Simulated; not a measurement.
Band-structure calculation, with input and output: PtS4

PtS4 (slab, 5 atoms in the cell), computed with DFT PBEsol, scalar-relativistic, plane waves, PAW, no spin polarisation.

The structure derives from an entry of the Crystallography Open Database. It belongs to a series of runs on one base structure; here: bands of the relaxed slab. Figures and captions count atoms from 1; the log counts them from 0 in places.

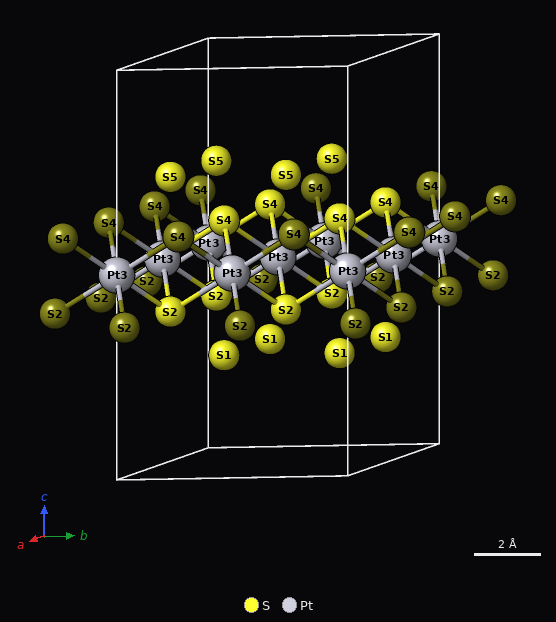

The structure (ball-and-stick view of the 2 × 2 repeat of the cell, with the vacuum cut short, seen slightly off an axis; neighbours outside the cell are drawn fainter; atoms are numbered from 1 in the order of the input).

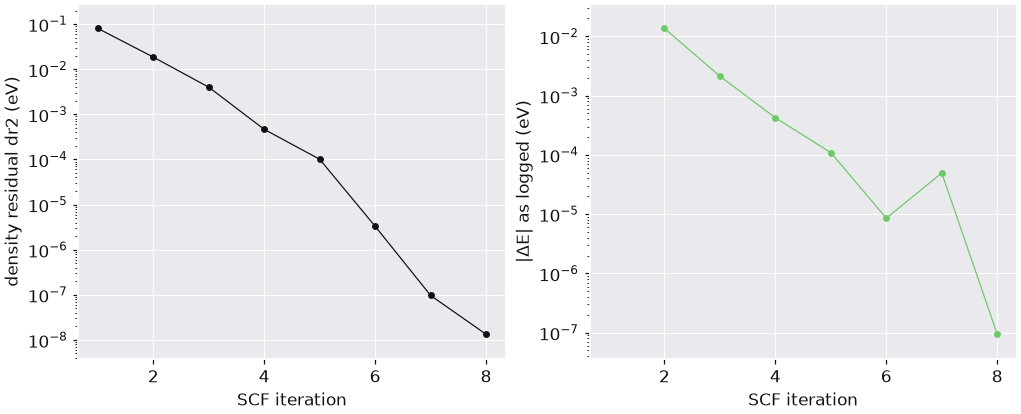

Convergence of the self-consistent field: density residual dr2 and size of the energy change against the SCF iteration. The residual falls at every step.

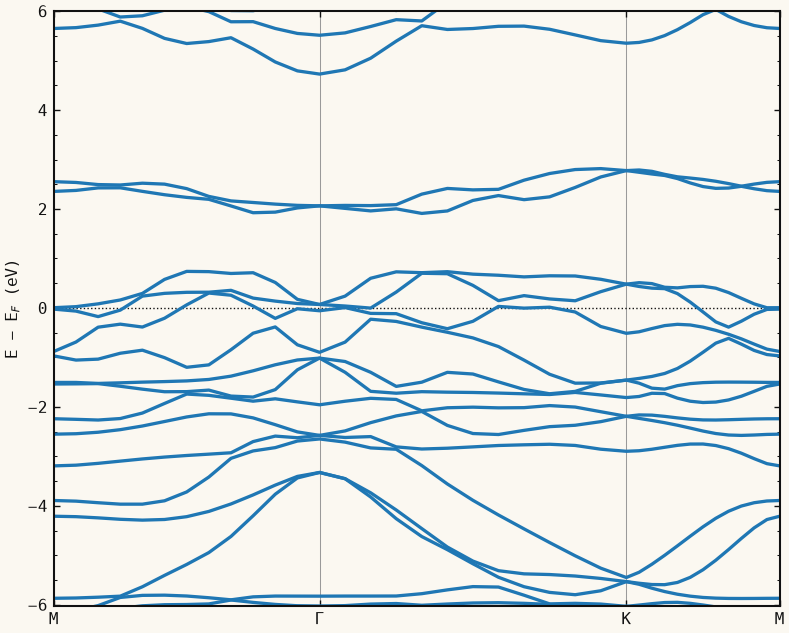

Band structure along M–Γ–K–M, with energies from the Fermi level. Bands cross the Fermi level: a metal at this level of theory.

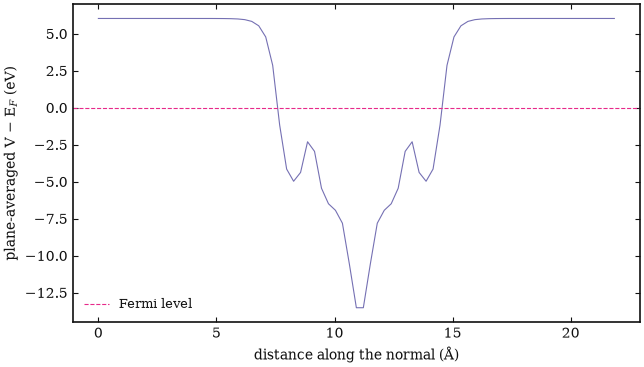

Plane average of the electrostatic potential energy of an electron across the cell, from the Fermi level. The vacuum level lies 6.03 eV above the Fermi level.

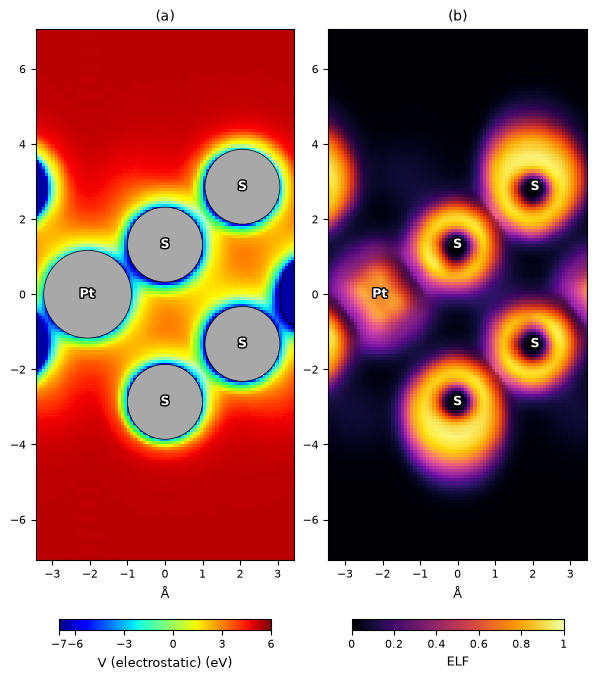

(a) electrostatic potential energy of an electron; (b) electron localisation function on the (110) plane of the calculation cell, a cut from vacuum to vacuum. Grey discs, where drawn, cover atomic cores. The plane passes through S and Pt nuclei. Pt–S (2.45 Å): the ELF is about 0.40 at the midpoint. The strong features right at Pt lie inside the PAW spheres (semicore, d or f shells) and say nothing about bonding. The plotted fields are those of the smooth pseudo-waves, so they aren't physical inside the PAW spheres.

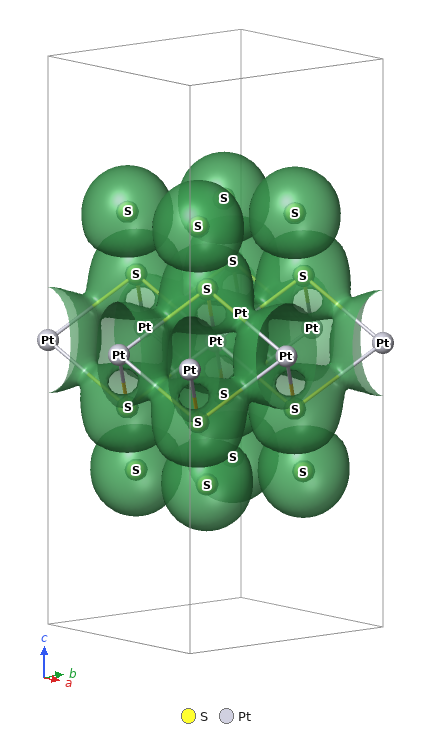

Isosurface of the valence electron density at 0.5 e/Å³ (green), seen at an oblique angle. Sticks mark near contacts. At this value the density is joined into sheets; it holds about 70 % of the electrons treated as valence (semicore included). On the grid the lowest density along these lines, outside the cores, is 0.59 e/Å³ (Pt–S, 2.45 Å).

The input that produced these results follows, with the program's output.

**Input**
```yaml
crystal:
  lattice:
    - [3.5713268724, 0.0, 0.0]
    - [-1.7856634362, 3.0928597967, 0.0]
    - [0.0, 0.0, 22.1433901852]
  atoms:
    - { symbol: S, position: [0.3333333333, 0.6666666667, 0.3706502415] }
    - { symbol: S, position: [0.6666666667, 0.3333333333, 0.4403022425] }
    - { symbol: Pt, position: [0.0, 0.0, 0.5000000205] }
    - { symbol: S, position: [0.3333333333, 0.6666666667, 0.5596977791] }
    - { symbol: S, position: [0.6666666667, 0.3333333333, 0.6293497165] }
basis:
  ecutwfc: 420
kpoints:
  mp_grid: { grid: [12, 12, 1] }
  band_path:
    path:
      - [0.5, 0, 0]
      - [0, 0, 0]
      - [0.3333333333333, 0.3333333333333, 0]
      - [0.5, 0, 0]
    npoints: 12
hamiltonian:
  xc: pbesol
scf:
  occupations: { method: gaussian, width: 0.05 }
  n_extra_bands: 16
output:
  forces: true
  stress: true
  eigenvalues: true
  populations: true
  fatbands: true
  write_density: true
  write_potential: true
  elf: true
  volumetric_format: npy
efield:
  axis: 3
  dipole_correction: true
  ramp_width: 0.04
```

Launch command:
```bash
dft run input.yaml --threads 2 --pin off --max-ram 4096MiB --backend cpu --events-out ev --progress --plain --runs-dir out
```

**What the program printed**
```
scf.n_extra_bands = 16 over 21 filled bands (N_el = 42.0): the run solves 37 bands
Engine: dft, x86_64-unknown-linux-gnu
Pseudopotentials: kind: paw
Pseudopotential: S, paw, valence charge 6, recommended cutoff 420 eV (normal), S.paw
Pseudopotential: Pt, paw, valence charge 18, recommended cutoff 420 eV (normal), Pt.paw
Functional definition: PBEsol
  exchange = pbesol_x
  correlation = pbesol_c
Crystal: 5 atoms, lattice volume = 244.587 Å³
Basis set: ecut = 420 eV, 4713 PW (Γ), exchange–correlation on 48×48×300 points (8 copies of the dense FFT grid, shifted against one another)
Bands: 37, of which v1, the nominal top of the filled ones, is band 21 counted from 1 (20 counted from 0)
Symmetry: 6 space group operations
k-points: 19 of 144 (time reversal used)
Non-local potential: S, projectors of the file, l = 0: 2, l = 1: 2, l = 2: 2
Non-local potential: Pt, projectors of the file, l = 0: 3, l = 1: 2, l = 2: 2, l = 3: 1
PAW form: soft (Blöchl's): semilocal exchange-correlation on the pseudo side does not see the compensation charge
PAW frozen core: S, regenerated for the run's functional, and the local potential with it (the file was generated under x = pbe(κ = 0.804, μ = 0.2195149727645171), c = pbe(β = 0.06672455060314922))
PAW frozen core: Pt, regenerated for the run's functional, and the local potential with it (the file was generated under x = pbe(κ = 0.804, μ = 0.2195149727645171), c = pbe(β = 0.06672455060314922))
PAW one-centre angular grid: S, 110 points (default); XC on 64 Gauss nodes
PAW one-centre angular grid: Pt, 590 points (default); XC on 64 Gauss nodes
Initial density: superposition of atomic densities (neutral atoms: chi_scale 0, normalization atom), corrected by the library's trained network
Initial wavefunctions: pseudopotential atomic-orbital guess
Functional: x = pbesol(κ = 0.804, μ = 0.12345679012345678), c = pbesol(β = 0.046)
SCF iter   1: F=—  HF=-15921.007953 eV  |F-HF|=—  |Δ(HF+E_count)|=         —  Δρ=4.43e-3  dr2=8.04e-2  ethr=1.77e-3  p=-0.000 e·Å  D=-1.03e-9 V/Å  ΔV_dip=0.00 eV  dr2_dipole=3.64e-10  V_vac-E_F(+/−)=5.81/5.81 eV  ⟨swp⟩=8.4  Hψ=3985  notcnv=0  defer=81
efield: sawtooth ramp at fractional position 0.9800 (placed from the atoms, in the widest stretch of the axis that holds none; the zero of the levels goes with the place), width 0.0400; the density the first Hamiltonian is built on has a dipole p = -0.000 e·Å; the dipole correction subtracts the counter field D = -1.03e-9 V/Å, which shifts the + side's vacuum level by +0.00 eV against the − side's; the planar-averaged density in the ramp window peaks in size at 1.1e-5 e/Å³
preconditioner: auto → LDOS  [metal: Δε(μ)=0.002 eV  Ē_g=11.963 eV  σ=0.050 eV  W_gap=0.03  n_scr=20 (ndim 8)  ℏωp=13.8 eV  f_vac=0.591  D(μ)=4.43/eV (n_scr^D=12)  β→1.0]
SCF iter   2: F=—  HF=-15920.994395 eV  |F-HF|=—  |Δ(HF+E_count)|=   1.36e-2  Δρ=2.40e-3  dr2=1.86e-2  ethr=1.91e-4  p=0.000 e·Å  D=9.82e-6 V/Å  ΔV_dip=-0.00 eV  dr2_dipole=4.60e-9  V_vac-E_F(+/−)=5.95/5.95 eV  ⟨swp⟩=2.5  Hψ=1175  notcnv=0  defer=193
SCF iter   3: F=—  HF=-15920.992278 eV  |F-HF|=—  |Δ(HF+E_count)|=   2.12e-3  Δρ=9.26e-4  dr2=4.00e-3  ethr=4.43e-5  p=0.000 e·Å  D=3.82e-6 V/Å  ΔV_dip=-0.00 eV  dr2_dipole=9.50e-9  V_vac-E_F(+/−)=5.97/5.97 eV  ⟨swp⟩=2.0  Hψ=891  notcnv=0  defer=193
SCF iter   4: F=—  HF=-15920.991854 eV  |F-HF|=—  |Δ(HF+E_count)|=   4.23e-4  Δρ=3.26e-4  dr2=4.65e-4  ethr=9.53e-6  p=0.000 e·Å  D=4.45e-7 V/Å  ΔV_dip=-0.00 eV  dr2_dipole=1.04e-10  V_vac-E_F(+/−)=6.00/6.00 eV  ⟨swp⟩=2.4  Hψ=788  notcnv=0  defer=193
SCF iter   5: F=—  HF=-15920.991746 eV  |F-HF|=—  |Δ(HF+E_count)|=   1.09e-4  Δρ=1.56e-4  dr2=1.01e-4  ethr=1.11e-6  p=-0.000 e·Å  D=-5.56e-8 V/Å  ΔV_dip=0.00 eV  dr2_dipole=1.32e-10  V_vac-E_F(+/−)=6.02/6.02 eV  ⟨swp⟩=2.3  Hψ=892  notcnv=0  defer=193
SCF iter   6: F=—  HF=-15920.991737 eV  |F-HF|=—  |Δ(HF+E_count)|=   8.55e-6  Δρ=2.66e-5  dr2=3.30e-6  ethr=2.41e-7  p=-0.000 e·Å  D=-2.02e-7 V/Å  ΔV_dip=0.00 eV  dr2_dipole=2.31e-11  V_vac-E_F(+/−)=6.03/6.03 eV  ⟨swp⟩=2.7  Hψ=829  notcnv=0  defer=193
SCF iter   7: F=—  HF=-15920.991786 eV  |F-HF|=—  |Δ(HF+E_count)|=   4.94e-5  Δρ=5.54e-6  dr2=9.65e-8  ethr=2.38e-10  p=-0.000 e·Å  D=-4.59e-8 V/Å  ΔV_dip=0.00 eV  dr2_dipole=2.25e-11  V_vac-E_F(+/−)=6.03/6.03 eV  ⟨swp⟩=21.3  Hψ=7338  notcnv=0
SCF iter   8: F=-15920.991787 eV  HF=-15920.991787 eV  |F-HF|=7.44e-9  |Δ(HF+E_count)|=   9.38e-8  Δρ=1.40e-6  dr2=1.33e-8  ethr=2.30e-10  p=-0.000 e·Å  D=-4.71e-9 V/Å  ΔV_dip=0.00 eV  dr2_dipole=2.45e-12  V_vac-E_F(+/−)=6.03/6.03 eV  ⟨swp⟩=12.1  Hψ=4974  notcnv=0
SCF 1 converged in 8 iterations: F = -15920.991787 eV  dr2 = 1.33e-8
  greatest PAW one-centre occupation: 1.000 electrons in one spin orbital (limit 2), on the Pt atom at site 2 (counted from 0), in its partial waves of l = 0
NSCF: frozen V_eff on 37 k-points
efield: sawtooth ramp at fractional position 0.9800 (kept from the solve that this one continues, or follows in the run), width 0.0400; the density the first Hamiltonian is built on has a dipole p = -0.000 e·Å; the dipole correction subtracts the counter field D = -4.71e-9 V/Å, which shifts the + side's vacuum level by +0.00 eV against the − side's; the planar-averaged density in the ramp window peaks in size at 1.3e-6 e/Å³
SCF converged after 8 iterations
Free energy (F): -15920.991787 eV
Harris-Foulkes:  -15920.991787 eV  (|F-HF|=7.44e-9)
Internal energy: -15920.986661 eV  (E = F + TS)
E sigma→0 (E₀):  -15920.989224 eV
Entropy (-TS):   -0.005126 eV (-1.025 meV/atom)
Fermi energy:    -0.327839 eV
Dipole field:    D = -0.000002 V/Å  (p = -0.000003 e·Å, saw-weighted, corrected)
Work function:   Φ+ = 6.0295 eV   Φ− = 6.0295 eV
Levels:          The Fermi level and band energies are counted from a zero that moves with the ramp; work functions are not
--- Per-component energies (eV) ---
  E_band       = -721.327574
  E_kinetic    = 1054.580545
  E_local      = -31045.836296  (includes V_loc(G=0)·N_el)
  E_nonlocal   = 319.891083
  E_hartree    = 14953.340006
  E_xc         = -639.391296
  E_vxc        = -644.837323  (∫ρ·V_xc dr)
  E_paw        = -11652.786033  (= ΣΔE_a)
  E_vpaw       = -311.789796  (= ΣTr[D̂ρ^β])
  E_aug_tail   = 0.000196  (compensation charges beyond the density's cutoff)
  E_efield     = 0.000000  (sawtooth field / dipole correction)
  E_vefield    = 0.000000  (∫n·V_field dr)
  E_ewald      = 11088.680355
  E_core_change = 0.534778  (= ΣΔE_core)
  E_smearing   = -0.005126  (= −TS)
  E_closure    = -0.000000  (closes the sum)
  Σ components = -15920.991787   (vs F -15920.991787, Δ=0.00e0)
--- Forces (eV/Å), atoms counted from 1 ---
  atom   1  S      0.00000000     0.00000000    -0.01255309
  atom   2  S     -0.00000000    -0.00000000     0.01822184
  atom   3  Pt    -0.00000000     0.00000000    -0.00000682
  atom   4  S     -0.00000000     0.00000000    -0.01822520
  atom   5  S      0.00000000    -0.00000000     0.01256107
  max |Σ_I F_I| component: 2.20e-6 eV/Å
--- Stress (GPa, compression-positive) ---
       -3.374457       0.000000      -0.000000
        0.000000      -3.374457      -0.000000
       -0.000000      -0.000000       0.015686
  P = ⅓ Tr σ = -2.2444 GPa (-22.444 kbar)
--- Band table (eV; the first three rows and the last of 19) ---
  k-point 0: bands = ["-98.9855", "-53.2053", "-53.2053", "-53.1483", "-16.2577", "-15.3508", "-12.1252", "-11.0548", "-6.3585", "-6.3585", "-6.1550", "-3.6534", "-3.6534", "-2.9764", "-2.9050", "-2.9050", "-2.2860", "-1.3422", "-1.3422", "-1.2246", "-0.3848", "-0.2578", "-0.2578", "1.7359", "1.7359", "4.4004", "5.1851", "5.7150", "5.8001", "6.3420", "7.2022", "7.2022", "7.3690", "8.1623", "8.1875", "8.6589", "8.8285"]
  k-point 1: bands = ["-98.9854", "-53.2066", "-53.2056", "-53.1481", "-16.1737", "-15.2952", "-12.0822", "-11.1170", "-6.3625", "-6.3220", "-6.1531", "-4.0937", "-3.9100", "-3.1516", "-2.9183", "-2.6881", "-2.1645", "-1.9788", "-1.4768", "-0.7114", "-0.5391", "-0.1897", "0.1872", "1.6091", "1.7713", "4.6450", "5.3220", "5.7795", "5.8492", "6.3055", "7.0715", "7.2290", "7.4273", "7.9508", "8.0671", "8.5861", "8.8694"]
  k-point 2: bands = ["-98.9854", "-53.2103", "-53.2066", "-53.1476", "-15.9283", "-15.1344", "-11.9760", "-11.2901", "-6.3715", "-6.2330", "-6.2292", "-4.9476", "-4.2912", "-3.3691", "-3.2554", "-2.4697", "-2.1528", "-2.1095", "-1.7069", "-1.1728", "-0.0705", "0.0282", "0.3689", "1.7344", "1.8358", "5.1352", "5.4585", "5.6848", "5.9487", "6.5685", "7.1403", "7.4414", "7.4523", "7.7063", "8.1252", "8.7806", "9.1851"]
  k-point 18: bands = ["-98.9851", "-53.2194", "-53.2194", "-53.1453", "-14.0248", "-14.0248", "-12.2845", "-12.2845", "-7.3554", "-6.3605", "-6.3605", "-5.8607", "-5.8607", "-5.7777", "-3.2258", "-2.5187", "-2.5187", "-2.1401", "-1.7864", "-1.7864", "-0.8404", "0.1529", "0.1529", "2.4489", "2.4489", "5.0239", "7.3593", "7.4367", "7.4367", "8.3107", "8.3107", "8.4136", "8.7401", "9.5093", "10.0081", "10.0081", "10.8073"]
--- Löwdin populations: 5 sites ---
  site symbol       q [e]
     0      S      6.0941
     1      S      5.8984
     2     Pt     17.6302
     3      S      5.8984
     4      S      6.0941
  spilling = 0.009162 (of n_electrons = 42.000000)
```

**File populations.tsv**
```
# site	symbol	l	j	q
# orbitals = lowdin
# n_electrons = 42.000000
# spilling = 0.009162
0	S	0_3S	-	1.953882
0	S	1_3P	-	4.140196
1	S	0_3S	-	1.872374
1	S	1_3P	-	4.026042
2	Pt	0_5S	-	1.985446
2	Pt	0_6S	-	0.833688
2	Pt	1_5P	-	5.994476
2	Pt	2_5D	-	8.816613
3	S	0_3S	-	1.872374
3	S	1_3P	-	4.026041
4	S	0_3S	-	1.953882
4	S	1_3P	-	4.140197
```

**Results in brief**

```tsv
quantity	value
outcome	converged
electrons treated	42
free energy	−15920.9918 eV
work function, top face	6.03 eV
work function, bottom face	6.03 eV
Fermi energy	−0.328 eV
gap on the k-point mesh	none (metallic)
work function (upper face)	6.03 eV
largest force (length of the vector)	0.018 eV/Å
hardware	2 threads of Intel Xeon @ 2.90GHz (Ice Lake), 16 GiB of memory available, shared host
wall time	19 s (CPU time 38 s)
peak memory	0.63 GiB
```

**Notes**

Spin–orbit coupling is left out, which matters for Pt.
